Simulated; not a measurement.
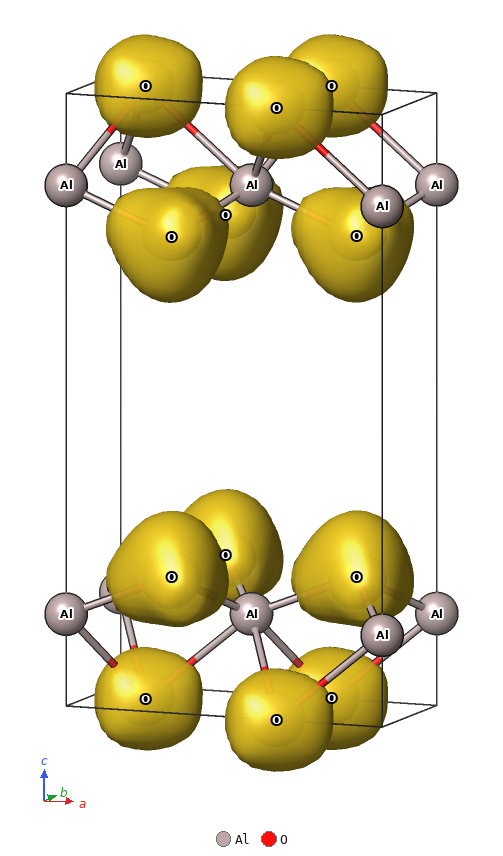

Al$_{2}$O$_{3}$. Isosurface of the electron localisation function at 0.75 (yellow), seen slightly off an axis. Core shells and regions of very low density are left out. Sticks mark near contacts.

Space group Cm; a structure from a database of computed crystals, not necessarily the ambient phase; changed on purpose from its base cell (strain -0.0300 x Voigt [0, 0, 0, 1, 0, 0], atoms carried along); not relaxed (largest force 0.4 eV/Å).

These are results of DFT PBE+D3(BJ), scalar-relativistic, plane waves, PAW, not measurements.

Question: What do the ELF domains correspond to?

Answer: The ELF exceeds this value in four regions on O in which the atom's valence shell and bonds are merged and two regions wrapped around O (the valence shell of each), counted in one cell of 10 atoms. Any copies at cell faces, edges or corners count once.

Values along the shortest contacts:
Al–O (1.78 Å): the ELF peaks at about 0.85 in the valence shell of O, 0.7 Å from its nucleus, and is about 0.85 at the midpoint.

Question: Does the calculation make it a metal, or give it a gap?

Answer: It is gapped, with a Kohn–Sham gap of 4.8 eV on the k-point mesh, an upper bound to the gap of this method.

Run time: the PBE+D3(BJ) single point behind this (5 atoms in its input) needed 44 s of wall time on one thread of Intel Xeon at 2.5 GHz (Skylake/Cascade Lake), with a peak memory of 0.47 GiB. The command was `dft run input.yaml --threads 1 --pin off --max-ram 2560MiB --backend cpu --events-out ev --progress --plain --runs-dir out`. The host was shared with other jobs. The program was a development build.
